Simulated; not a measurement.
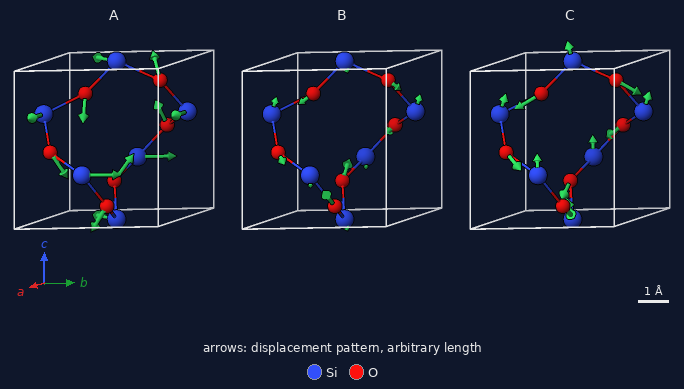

Modes of a crystal of SiO₂, space group P3₂21 (No. 154), at the zone centre (one member of each degenerate set). The green arrows give the relative displacements of the atoms. Style: ball-and-stick. Shown: the cell of the calculation, slightly off an axis.

All numbers below come from DFT PBEsol, scalar-relativistic, plane waves, PAW.

Frequencies are those without the non-analytic (LO–TO) term.

### Give the symmetry species and the selection rules of each.

A is A₁, Raman-active by symmetry (335 cm⁻¹). B is E, infrared- and Raman-active by symmetry (1134 cm⁻¹). C is A₂, infrared-active by symmetry (1052 cm⁻¹).

Cost: the PBEsol phonon run behind this needed 2 min of wall time on 2 threads of Arm Neoverse V1, with a peak memory of 0.5 GiB. The host was shared with other jobs. The program was a development build.
